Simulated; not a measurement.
## Geometry relaxation of Al2O3 (part 1 of 2)

System: Al2O3 (C2/c, 10 atoms in the cell).
Method: DFT r2SCAN, scalar-relativistic, plane waves, PAW, no spin polarisation.

The structure derives from a Materials Project entry.

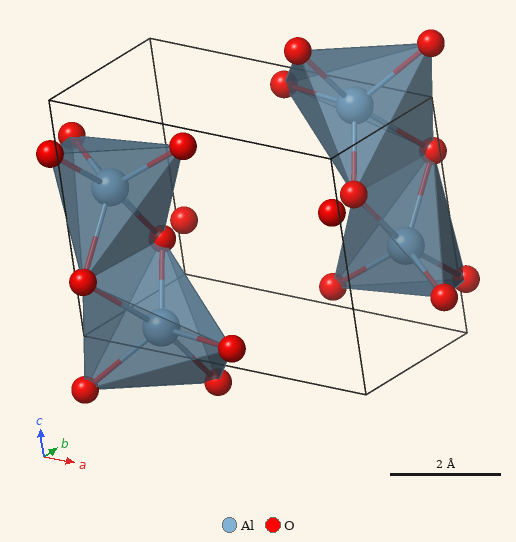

The input geometry (polyhedral view of the cell of the calculation, seen slightly off an axis; polyhedra are completed across the faces of the cell). An atom can appear more than once, as a periodic image.

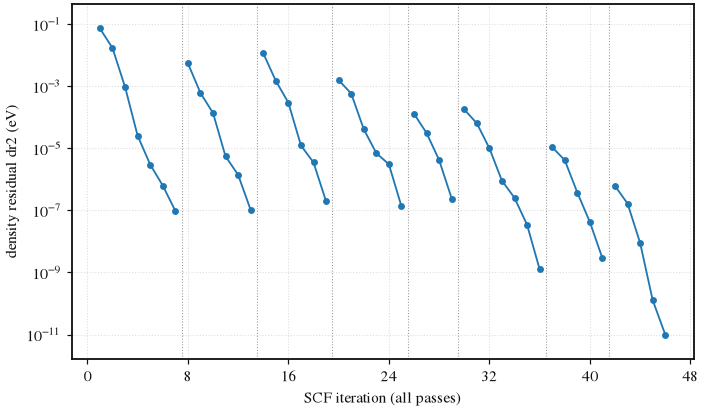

Convergence of the self-consistent field: density residual dr2 against the SCF iteration. The dotted lines part the SCF passes of the relaxation: geometry steps, rejected trials and re-solves on a re-selected basis. The 8 passes take 4 to 7 iterations each, 46 in all.

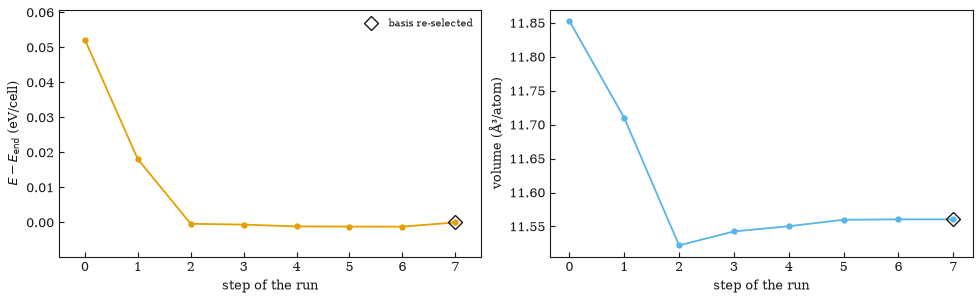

Progress of the relaxation, step by step (the first geometry is step 0 here and step 1 in the log).

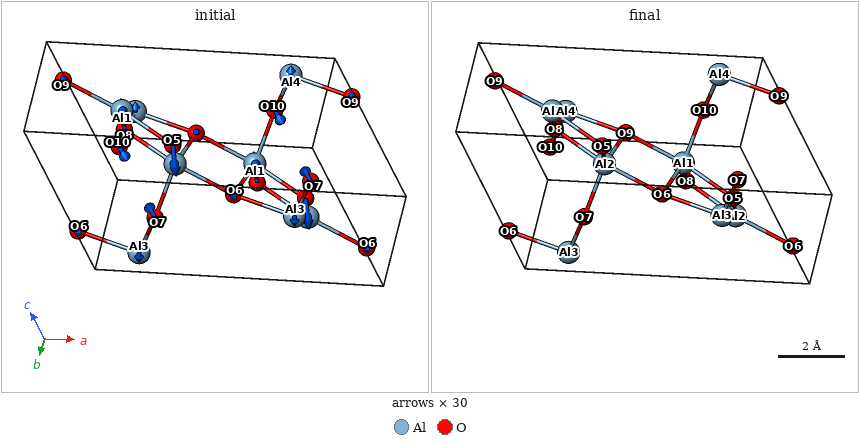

Before (left) and after (right) the relaxation, at one scale (ball-and-stick view of the cell 2 times as large as that of the calculation, set on its symmetry axes, seen at an oblique angle). The blue arrows give the displacements (without the part carried along by the change of the cell), magnified 30 times. The largest moves relative to the cell, 0.033 Å, are those of O5, O7, O8 and O10. By element the largest moves are O 0.033 Å, Al 0.012 Å. The drawn cell changes as follows: a 8.867 → 8.741 Å (−1.4 %), b 5.740 → 5.705 Å (−0.6 %), c 5.146 → 5.091 Å (−1.1 %), β 115.2° → 114.4°; the volume changes by −2.5 %. Distances before and after: Al1–O9 2.018 → 1.987 Å, Al1–O6 1.879 → 1.862 Å, Al1–O5 1.892 → 1.877 Å, Al1–O10 1.776 → 1.762 Å. The space group stays C2/c (No. 15). After 6 geometry steps the energy has fallen by 53.4 meV per cell of the calculation. Largest force component: 0.18 eV/Å at the start, 0.002 eV/Å at the end. The pressure goes from −4.56 to 0.01 GPa. A last SCF at the same geometry on a re-selected plane-wave basis shifts the energy by +1.2 meV per cell of the calculation. (Atoms are counted from 1 in the order of the input.)

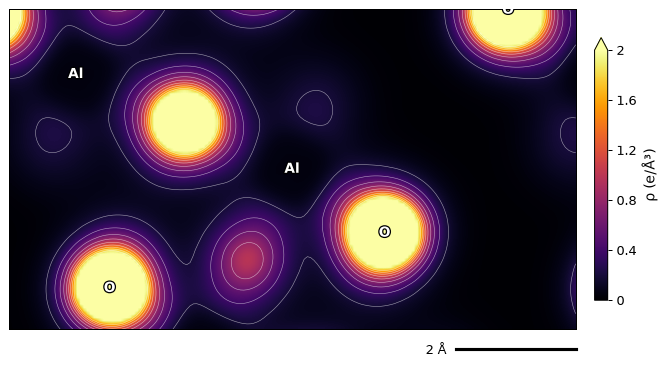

Valence pseudo-density on the (010) plane of the conventional cell. The section cuts through Al and O sites. Al–O (1.88 Å): the density is about 0.64 e/Å³ at the midpoint. Away from the nuclei the density in this plane falls to 0.008 e/Å³ at its lowest. In a PAW calculation such maps are meaningful between the atoms, not at the nuclei.

The input and output of the run follow.

**Input file**
```yaml
crystal:
  lattice:
    - [4.4334771845, -2.8698963189, 0.0]
    - [4.4334771845, 2.8698963189, 0.0]
    - [-2.1885524425, 0.0, 4.657856567]
  atoms:
    - { symbol: Al, position: [0.072749, 0.257976, 0.581043] }
    - { symbol: Al, position: [0.927251, 0.742024, 0.418957] }
    - { symbol: Al, position: [0.257976, 0.072749, 0.081043] }
    - { symbol: Al, position: [0.742024, 0.927251, 0.918957] }
    - { symbol: O, position: [0.180622, 0.392686, 0.354953] }
    - { symbol: O, position: [0.042642, 0.957358, 0.25] }
    - { symbol: O, position: [0.607314, 0.819378, 0.145047] }
    - { symbol: O, position: [0.819378, 0.607314, 0.645047] }
    - { symbol: O, position: [0.957358, 0.042642, 0.75] }
    - { symbol: O, position: [0.392686, 0.180622, 0.854953] }
basis:
  ecutwfc: 500
kpoints:
  mp_grid: { grid: [6, 6, 6] }
hamiltonian:
  xc: r2scan
scf:
  occupations: { method: gaussian, width: 0.02 }
output:
  forces: true
  stress: true
  eigenvalues: true
  write_density: true
  write_potential: true
  elf: true
  volumetric_format: npy
relax:
  adjacent_minimum: "off"
  f_tol: 0.005
  max_steps: 80
  cell: { stress_tol: 0.05 }
```

Run as:
```bash
dft run input.yaml --threads 2 --pin off --max-ram 5120MiB --backend cpu --events-out ev --progress --plain --runs-dir out
```

**Output**
```
Engine: dft, x86_64-unknown-linux-gnu
Pseudopotentials: kind: paw
Pseudopotential: Al, paw, valence charge 3, recommended cutoff 500 eV (meta_gga), Al.paw
Pseudopotential: O, paw, valence charge 6, recommended cutoff 500 eV (meta_gga), O.paw
Functional definition: r2SCAN
  parameter k0 = 0.174
  parameter k1 = 0.065
  parameter a1 = 4.9479
  exchange = r2scan_x(k0 = k0, k1 = k1, a1 = a1)
  correlation = r2scan_c
Crystal: 10 atoms, lattice volume = 118.530 Å³
Basis set: ecut = 500 eV, 3023 PW (Γ), exchange–correlation on 160×160×160 points (64 copies of the dense FFT grid, shifted against one another)
Bands: 34, of which v1, the nominal top of the filled ones, is band 24 counted from 1 (23 counted from 0)
Symmetry: 4 space group operations
Space group: C2/c (ITA 15), of the structure as read, at distance tolerance 4.9e-5 Å
k-points: 68 of 216
Non-local potential: Al, projectors of the file, l = 0: 2, l = 1: 2, l = 2: 1
Non-local potential: O, projectors of the file, l = 0: 2, l = 1: 2, l = 2: 1
PAW form: soft (Blöchl's): semilocal exchange-correlation on the pseudo side does not see the compensation charge
PAW frozen core: Al, regenerated for the run's functional (the file was generated under x = pbe(κ = 0.804, μ = 0.2195149727645171), c = pbe(β = 0.06672455060314922))
PAW frozen core: O, regenerated for the run's functional (the file was generated under x = pbe(κ = 0.804, μ = 0.2195149727645171), c = pbe(β = 0.06672455060314922))
PAW one-centre angular grid: Al, 302 points (default); XC on 160 Gauss nodes
PAW one-centre angular grid: O, 302 points (default); XC on 160 Gauss nodes
Initial density: superposition of atomic densities (neutral atoms: chi_scale 0, normalization atom), corrected by the library's trained network
Initial wavefunctions: pseudopotential atomic-orbital guess
Functional: x = r2scan, c = r2scan; τ floored in thin density (d = 2e-4 eV/Å³)
SCF iter   1: F=—  HF=-5588.763120 eV  |F-HF|=—  |Δ(HF+E_count)|=         —  Δρ=7.72e-3  dr2=7.31e-2  dr2_τ=6.09e-1  ethr=1.77e-3  ⟨swp⟩=7.0  Hψ=11980  notcnv=0  defer=19
preconditioner: auto → Resta (q_TF=auto, 2.347 Å⁻¹)  ε∞=2.9  [insulator: Δε(μ)=5.300 eV  Ē_g=17.111 eV  σ=0.020 eV  W_gap=1.00  n_scr=20 (ndim 8)  ℏωp=23.6 eV  f_vac=0.097  D(μ)=0.00/eV (n_scr^D=0)  ε∞_Penn≈2.9]
SCF iter   2: F=—  HF=-5589.173375 eV  |F-HF|=—  |Δ(HF+E_count)|=   4.10e-1  Δρ=4.81e-3  dr2=1.70e-2  dr2_τ=1.81e-3  ethr=1.52e-4  ⟨swp⟩=3.0  Hψ=5252  notcnv=0  defer=298
SCF iter   3: F=—  HF=-5589.173148 eV  |F-HF|=—  |Δ(HF+E_count)|=   2.27e-4  Δρ=1.01e-3  dr2=9.51e-4  dr2_τ=1.55e-4  ethr=3.55e-5  ⟨swp⟩=3.0  Hψ=3620  notcnv=0  defer=298
SCF iter   4: F=—  HF=-5589.173112 eV  |F-HF|=—  |Δ(HF+E_count)|=   3.60e-5  Δρ=1.72e-4  dr2=2.56e-5  dr2_τ=3.20e-6  ethr=1.98e-6  ⟨swp⟩=2.3  Hψ=3617  notcnv=0  defer=298
SCF iter   5: F=—  HF=-5589.173121 eV  |F-HF|=—  |Δ(HF+E_count)|=   9.70e-6  Δρ=5.01e-5  dr2=3.01e-6  dr2_τ=2.55e-7  ethr=5.34e-8  ⟨swp⟩=2.0  Hψ=3233  notcnv=0  defer=298
SCF iter   6: F=—  HF=-5589.173121 eV  |F-HF|=—  |Δ(HF+E_count)|=   1.36e-7  Δρ=2.60e-5  dr2=6.34e-7  dr2_τ=7.22e-8  ethr=6.27e-9  ⟨swp⟩=2.0  Hψ=3642  notcnv=0  defer=298
SCF iter   7: F=-5589.173121 eV  HF=-5589.173121 eV  |F-HF|=3.08e-8  |Δ(HF+E_count)|=   7.09e-8  Δρ=8.72e-6  dr2=9.72e-8  dr2_τ=4.69e-9  ethr=2.08e-10  ⟨swp⟩=14.8  Hψ=18185  notcnv=0
SCF 1 converged in 7 iterations: F = -5589.173121 eV  dr2 = 9.72e-8
  greatest PAW one-centre occupation: 0.867 electrons in one spin orbital (limit 2), on the O atom at site 9 (counted from 0), in its partial waves of l = 0
relax step   1: F+E_penalty+E_count = -5589.17312132 eV  Δ(F+E_penalty+E_count) = +0.000e0 eV  max|allowed force component| = 1.783e-1 eV/Å  Δτ_max = 0.0000 Å  P = -4.563 GPa  Ω = 118.530 Å³  (7 SCF iters, dr2 threshold 1.00e-7 eV, accepted)
Crystal: 10 atoms, lattice volume = 117.100 Å³
Basis set: ecut = 500 eV, 2987 PW (Γ), exchange–correlation on 160×160×160 points (64 copies of the dense FFT grid, shifted against one another)
Initial density: handed on by an earlier stage of this run
Initial wavefunctions: those handed on with the density
iter 1 solved again at ethr=1.13e-5 eV; its pass at ethr=3.10e-3 eV (dr2=5.45e-3 eV) is discarded
SCF iter   1: F=—  HF=-5589.206923 eV  |F-HF|=—  |Δ(HF+E_count)|=         —  Δρ=2.22e-3  dr2=5.54e-3  dr2_τ=1.57e-2  ethr=1.13e-5  ⟨swp⟩=3.2  Hψ=10305  notcnv=0  defer=1
preconditioner: auto → Resta (q_TF=auto, 2.351 Å⁻¹)  ε∞=2.9  [insulator: Δε(μ)=5.362 eV  Ē_g=17.137 eV  σ=0.020 eV  W_gap=1.00  n_scr=20 (ndim 8)  ℏωp=23.8 eV  f_vac=0.093  D(μ)=0.00/eV (n_scr^D=0)  ε∞_Penn≈2.9]
SCF iter   2: F=—  HF=-5589.207295 eV  |F-HF|=—  |Δ(HF+E_count)|=   3.72e-4  Δρ=7.66e-4  dr2=6.12e-4  dr2_τ=1.16e-4  ethr=1.13e-5  ⟨swp⟩=2.1  Hψ=4522  notcnv=0
SCF iter   3: F=—  HF=-5589.207266 eV  |F-HF|=—  |Δ(HF+E_count)|=   2.98e-5  Δρ=3.32e-4  dr2=1.38e-4  dr2_τ=8.17e-6  ethr=1.28e-6  ⟨swp⟩=1.0  Hψ=2312  notcnv=0
SCF iter   4: F=—  HF=-5589.207267 eV  |F-HF|=—  |Δ(HF+E_count)|=   1.16e-6  Δρ=6.61e-5  dr2=5.51e-6  dr2_τ=3.10e-7  ethr=2.87e-7  ⟨swp⟩=2.1  Hψ=3884  notcnv=0
SCF iter   5: F=—  HF=-5589.207269 eV  |F-HF|=—  |Δ(HF+E_count)|=   2.40e-6  Δρ=4.05e-5  dr2=1.40e-6  dr2_τ=2.12e-7  ethr=2.08e-9  ⟨swp⟩=13.2  Hψ=19831  notcnv=0
SCF iter   6: F=-5589.207269 eV  HF=-5589.207269 eV  |F-HF|=2.22e-8  |Δ(HF+E_count)|=   1.74e-7  Δρ=1.13e-5  dr2=1.03e-7  dr2_τ=1.50e-8  ethr=2.08e-9  ⟨swp⟩=10.0  Hψ=16850  notcnv=0
SCF 2 converged in 6 iterations: F = -5589.207269 eV  dr2 = 1.03e-7
relax step   2: F+E_penalty+E_count = -5589.20726889 eV  Δ(F+E_penalty+E_count) = -3.415e-2 eV  max|allowed force component| = 1.097e-1 eV/Å  Δτ_max = 0.0075 Å  P = -2.670 GPa  Ω = 117.100 Å³  energy of the carried Pulay correction = +5.376e-4 eV  (6 SCF iters, dr2 threshold 1.00e-6 eV, accepted)
Crystal: 10 atoms, lattice volume = 115.221 Å³
Basis set: ecut = 500 eV, 2925 PW (Γ), exchange–correlation on 160×160×160 points (64 copies of the dense FFT grid, shifted against one another)
iter 1 solved again at ethr=2.27e-5 eV; its pass at ethr=3.10e-3 eV (dr2=1.09e-2 eV) is discarded
SCF iter   1: F=—  HF=-5589.227547 eV  |F-HF|=—  |Δ(HF+E_count)|=         —  Δρ=3.26e-3  dr2=1.16e-2  dr2_τ=4.33e-2  ethr=2.27e-5  ⟨swp⟩=3.8  Hψ=11041  notcnv=0
preconditioner: auto → Resta (q_TF=auto, 2.358 Å⁻¹)  ε∞=2.9  [insulator: Δε(μ)=5.483 eV  Ē_g=17.316 eV  σ=0.020 eV  W_gap=1.00  n_scr=20 (ndim 8)  ℏωp=24.0 eV  f_vac=0.090  D(μ)=0.00/eV (n_scr^D=0)  ε∞_Penn≈2.9]
SCF iter   2: F=—  HF=-5589.225894 eV  |F-HF|=—  |Δ(HF+E_count)|=   1.65e-3  Δρ=1.18e-3  dr2=1.50e-3  dr2_τ=2.26e-4  ethr=2.27e-5  ⟨swp⟩=2.4  Hψ=4545  notcnv=0
SCF iter   3: F=—  HF=-5589.225729 eV  |F-HF|=—  |Δ(HF+E_count)|=   1.65e-4  Δρ=4.83e-4  dr2=2.96e-4  dr2_τ=2.06e-5  ethr=3.13e-6  ⟨swp⟩=2.0  Hψ=3369  notcnv=0
SCF iter   4: F=—  HF=-5589.225734 eV  |F-HF|=—  |Δ(HF+E_count)|=   4.76e-6  Δρ=1.12e-4  dr2=1.24e-5  dr2_τ=7.87e-7  ethr=6.16e-7  ⟨swp⟩=2.9  Hψ=3884  notcnv=0
SCF iter   5: F=—  HF=-5589.225740 eV  |F-HF|=—  |Δ(HF+E_count)|=   6.20e-6  Δρ=6.51e-5  dr2=3.51e-6  dr2_τ=5.37e-7  ethr=2.59e-8  ⟨swp⟩=2.0  Hψ=3512  notcnv=0
SCF iter   6: F=-5589.225740 eV  HF=-5589.225740 eV  |F-HF|=9.13e-9  |Δ(HF+E_count)|=   6.63e-7  Δρ=1.58e-5  dr2=1.97e-7  dr2_τ=2.09e-8  ethr=2.08e-9  ⟨swp⟩=12.6  Hψ=19383  notcnv=0
SCF 3 converged in 6 iterations: F = -5589.225740 eV  dr2 = 1.97e-7
  greatest PAW one-centre occupation: 0.868 electrons in one spin orbital (limit 2), on the O atom at site 9 (counted from 0), in its partial waves of l = 0
relax step   3: F+E_penalty+E_count = -5589.22573969 eV  Δ(F+E_penalty+E_count) = -1.847e-2 eV  max|allowed force component| = 2.090e-2 eV/Å  Δτ_max = 0.0132 Å  P = +0.164 GPa  Ω = 115.221 Å³  energy of the carried Pulay correction = +1.255e-3 eV  (6 SCF iters, dr2 threshold 1.00e-6 eV, accepted)
Crystal: 10 atoms, lattice volume = 115.426 Å³
Basis set: ecut = 500 eV, 2927 PW (Γ), exchange–correlation on 160×160×160 points (64 copies of the dense FFT grid, shifted against one another)
iter 1 solved again at ethr=3.02e-6 eV; its pass at ethr=3.10e-3 eV (dr2=1.45e-3 eV) is discarded
SCF iter   1: F=—  HF=-5589.224556 eV  |F-HF|=—  |Δ(HF+E_count)|=         —  Δρ=1.13e-3  dr2=1.58e-3  dr2_τ=2.41e-2  ethr=3.02e-6  ⟨swp⟩=3.1  Hψ=10619  notcnv=0
preconditioner: auto → Resta (q_TF=auto, 2.357 Å⁻¹)  ε∞=2.9  [insulator: Δε(μ)=5.433 eV  Ē_g=17.262 eV  σ=0.020 eV  W_gap=1.00  n_scr=20 (ndim 8)  ℏωp=23.9 eV  f_vac=0.097  D(μ)=0.00/eV (n_scr^D=0)  ε∞_Penn≈2.9]
SCF iter   2: F=—  HF=-5589.226147 eV  |F-HF|=—  |Δ(HF+E_count)|=   1.59e-3  Δρ=6.78e-4  dr2=5.84e-4  dr2_τ=1.60e-5  ethr=3.02e-6  ⟨swp⟩=2.0  Hψ=4512  notcnv=0
SCF iter   3: F=—  HF=-5589.225970 eV  |F-HF|=—  |Δ(HF+E_count)|=   1.78e-4  Δρ=2.51e-4  dr2=4.15e-5  dr2_τ=6.88e-6  ethr=1.22e-6  ⟨swp⟩=2.0  Hψ=3505  notcnv=0
SCF iter   4: F=—  HF=-5589.225972 eV  |F-HF|=—  |Δ(HF+E_count)|=   2.14e-6  Δρ=1.11e-4  dr2=7.03e-6  dr2_τ=5.55e-7  ethr=8.65e-8  ⟨swp⟩=2.5  Hψ=3613  notcnv=0
SCF iter   5: F=—  HF=-5589.225976 eV  |F-HF|=—  |Δ(HF+E_count)|=   4.32e-6  Δρ=5.81e-5  dr2=3.07e-6  dr2_τ=3.96e-7  ethr=1.46e-8  ⟨swp⟩=2.0  Hψ=3813  notcnv=0
SCF iter   6: F=-5589.225975 eV  HF=-5589.225975 eV  |F-HF|=3.12e-8  |Δ(HF+E_count)|=   6.64e-7  Δρ=1.29e-5  dr2=1.36e-7  dr2_τ=8.21e-9  ethr=3.11e-10  ⟨swp⟩=9.2  Hψ=17560  notcnv=0
SCF 4 converged in 6 iterations: F = -5589.225975 eV  dr2 = 1.36e-7
relax step   4: F+E_penalty+E_count = -5589.22597530 eV  Δ(F+E_penalty+E_count) = -2.356e-4 eV  max|allowed force component| = 5.604e-2 eV/Å  Δτ_max = 0.0115 Å  P = +0.134 GPa  Ω = 115.426 Å³  energy of the carried Pulay correction = +1.176e-3 eV  (6 SCF iters, dr2 threshold 1.49e-7 eV, accepted)
Crystal: 10 atoms, lattice volume = 115.503 Å³
Basis set: ecut = 500 eV, 2935 PW (Γ), exchange–correlation on 160×160×160 points (64 copies of the dense FFT grid, shifted against one another)
iter 1 solved again at ethr=2.53e-7 eV; its pass at ethr=3.10e-3 eV (dr2=1.21e-4 eV) is discarded
SCF iter   1: F=—  HF=-5589.226448 eV  |F-HF|=—  |Δ(HF+E_count)|=         —  Δρ=3.75e-4  dr2=1.30e-4  dr2_τ=1.10e-3  ethr=2.53e-7  ⟨swp⟩=2.7  Hψ=9816  notcnv=0  defer=1
preconditioner: auto → Resta (q_TF=auto, 2.357 Å⁻¹)  ε∞=2.9  [insulator: Δε(μ)=5.435 eV  Ē_g=17.261 eV  σ=0.020 eV  W_gap=1.00  n_scr=20 (ndim 8)  ℏωp=23.9 eV  f_vac=0.097  D(μ)=0.00/eV (n_scr^D=0)  ε∞_Penn≈2.9]
SCF iter   2: F=—  HF=-5589.226495 eV  |F-HF|=—  |Δ(HF+E_count)|=   4.73e-5  Δρ=1.81e-4  dr2=3.12e-5  dr2_τ=2.06e-6  ethr=2.53e-7  ⟨swp⟩=2.0  Hψ=4425  notcnv=0
SCF iter   3: F=—  HF=-5589.226488 eV  |F-HF|=—  |Δ(HF+E_count)|=   6.80e-6  Δρ=6.94e-5  dr2=4.20e-6  dr2_τ=8.82e-7  ethr=6.50e-8  ⟨swp⟩=2.8  Hψ=4134  notcnv=0
SCF iter   4: F=-5589.226488 eV  HF=-5589.226488 eV  |F-HF|=1.24e-7  |Δ(HF+E_count)|=   9.59e-8  Δρ=1.95e-5  dr2=2.41e-7  dr2_τ=2.23e-8  ethr=8.58e-10  ⟨swp⟩=10.4  Hψ=18654  notcnv=0
SCF 5 converged in 4 iterations: F = -5589.226488 eV  dr2 = 2.41e-7
relax step   5: F+E_penalty+E_count = -5589.22648840 eV  Δ(F+E_penalty+E_count) = -5.131e-4 eV  max|allowed force component| = 1.506e-2 eV/Å  Δτ_max = 0.0030 Å  P = +0.027 GPa  Ω = 115.503 Å³  energy of the carried Pulay correction = +1.146e-3 eV  (4 SCF iters, dr2 threshold 4.12e-7 eV, accepted)
Crystal: 10 atoms, lattice volume = 115.598 Å³
Basis set: ecut = 500 eV, 2939 PW (Γ), exchange–correlation on 160×160×160 points (64 copies of the dense FFT grid, shifted against one another)
iter 1 solved again at ethr=3.45e-7 eV; its pass at ethr=3.10e-3 eV (dr2=1.66e-4 eV) is discarded
```

A run of the r2SCAN cell relaxation behind this (10 atoms in its input) took 42 s of wall time on 2 threads of AMD EPYC 9R45 (Zen 5), with a peak memory of 0.88 GiB. The host was shared, and the program was a development build.
